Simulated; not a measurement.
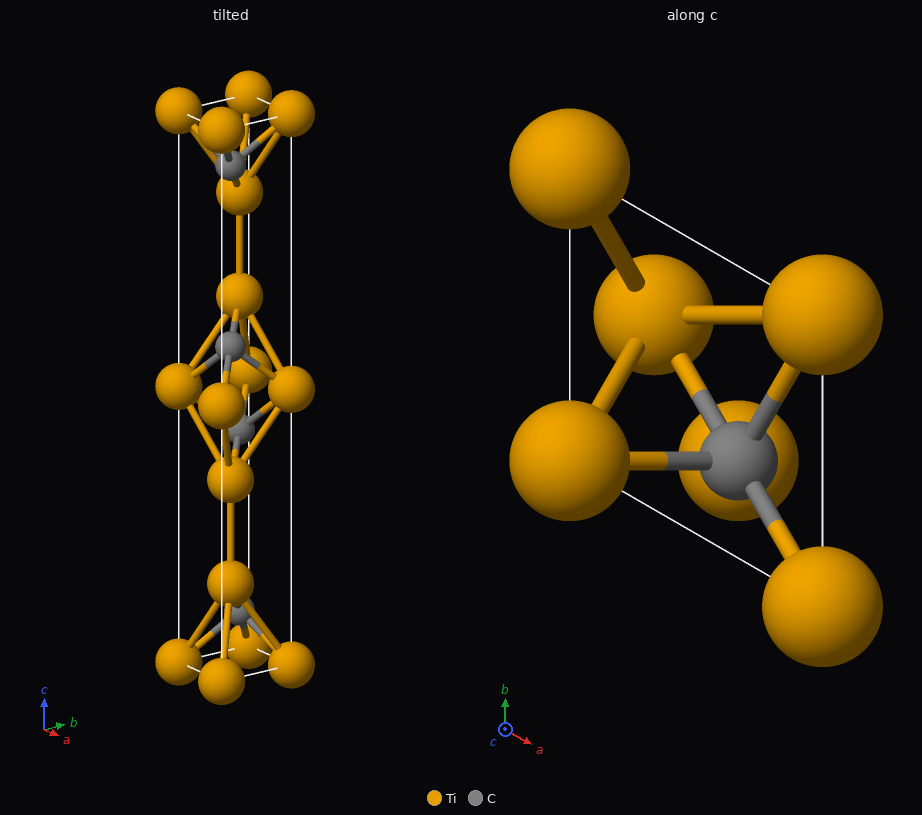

Shown here is a ball-and-stick view of the crystal, taken slightly off an axis and along the c axis. The conventional unit cell is outlined; an atom on or near a face, edge or corner is repeated at each equivalent position.

Ti₃C₂, space group P6_3/mmc (No. 194), a = 3.072 Å, b = 3.072 Å, c = 15.153 Å, α = 90.00°, β = 90.00°, γ = 120.00°. It goes back to a structure listed in the Materials Project. Earlier steps of the study may have refined or changed the cell and positions. It was run through an electronic-structure code as a DFT input.

This one geometry was computed with an electronic-structure code (DFT, plane waves, PAW) at three levels of theory: PBEsol, r2SCAN and PBE.

**Which level gives the highest pressure at this volume, and what does that say about its equilibrium volume?**

Highest: PBE (0.0 GPa), which points to the largest equilibrium volume. Lowest, with the smallest volume: PBEsol (-5.5 GPa). Levels within 0.5 GPa of each other can't be told apart.

**How does the band gap change with the level of theory?**

All levels give a metal.

**Collect the results in a table.**

| level | cutoff (eV) | k-mesh of the run's cell | gap (eV) | pressure (GPa) |
| --- | --- | --- | --- | --- |
| PBEsol | 420 | 12×12×4 | metal | -5.5 |
| r2SCAN | 500 | 12×12×4 | metal | -1.4 |
| PBE | 420 | 12×12×4 | metal | 0.0 |

Gaps are taken on the k-mesh, the band path or extra points of each run.

Wall time of the runs with 10 atoms in the input: PBEsol single point, 85 s; PBE single point, 89 s; r2SCAN single point, 1.9 min. They ran on 2 threads of Arm Neoverse V2. Launch command: `dft run input.yaml --threads 2 --pin off --max-ram 5120MiB --backend cpu --events-out ev --progress --plain --runs-dir out`. Each time covers all that its run computed. The hosts were shared with other jobs. The program was a development build.
